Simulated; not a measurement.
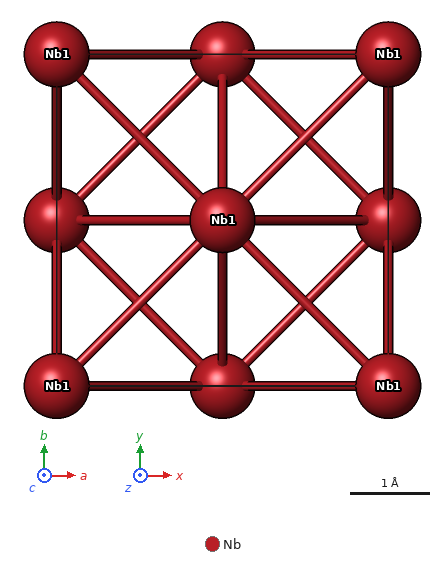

A scan of a crystal of Nb (Fm-3m): the cell is strained in shear in the xy plane, with the atoms kept at their fractional coordinates. x, y and z are the Cartesian axes of the input. The picture shows the reference cell. A ball-and-stick model of the conventional cell (4 times the calculation's cell), seen along the c axis. Lengths and directions refer to the drawn axes.

Method: DFT PBEsol, scalar-relativistic, plane waves, PAW. Settings: plane-wave cutoff 420 eV; k-point mesh 20 × 20 × 20; occupations gaussian; smearing width 0.15 eV; no spin polarisation. Energies (free energies at the smearing named) are counted from the cell as listed in its source, which wasn't relaxed.

The input:
```yaml
crystal:
  lattice:
    - [0.0, 2.115, 2.115]
    - [2.115, 0.0, 2.115]
    - [2.115, 2.115, 0.0]
  atoms:
    - { symbol: Nb, position: [0.0, 0.0, 0.0] }
basis:
  ecutwfc: 420
kpoints:
  mp_grid: { grid: [20, 20, 20] }
hamiltonian:
  xc: pbesol
scf:
  occupations: { method: gaussian, width: 0.15 }
output:
  forces: true
  stress: true
  eigenvalues: true
```

Command:
```bash
dft run input.yaml --threads 1 --pin off --max-ram 1228MiB --backend cpu --events-out ev --progress --plain --runs-dir out
```

What energies does the calculation give (the strain: −0.1000, −0.0750, −0.0500, −0.0250, 0.0000, 0.0250, 0.0500, 0.0625, 0.0750, 0.0875, 0.1000)?

Answer.
```tsv
engineering shear strain	energy change (meV/atom)
−0.1000	−24.1
−0.0750	−14.7
−0.0500	−7.4
−0.0250	−2.1
0.0000	0.0
0.0250	−2.1
0.0500	−7.4
0.0625	−10.8
0.0750	−14.7
0.0875	−19.1
0.1000	−24.1
```

Points that are alike by symmetry were computed once.

The lowest computed point lies at the strain −0.10 and 0.10 (by symmetry) (−24.1 meV/atom). A local maximum lies at 0.00 (0.0 meV/atom). The energy is still falling at the end of the range, so the minimum along this coordinate lies there or beyond. The end points stand at −24.1 meV/atom (−0.10) and −24.1 meV/atom (0.10). The unrelaxed reference is under a pressure of −6.9 GPa. The distortion takes the space group from Fm-3m to Immm. At the strain −0.10 the cell of the drawing goes a 4.230 → 4.235 Å, b 4.230 → 4.235 Å, γ 90.0° → 95.7°.

Time and hardware: 7 of the runs behind this (PBEsol single point) needed 4.8 to 7.5 s of wall time each (median 7 s), on one thread of Arm Neoverse V1 (where recorded). Some hosts were shared with other jobs. The program was a development build.
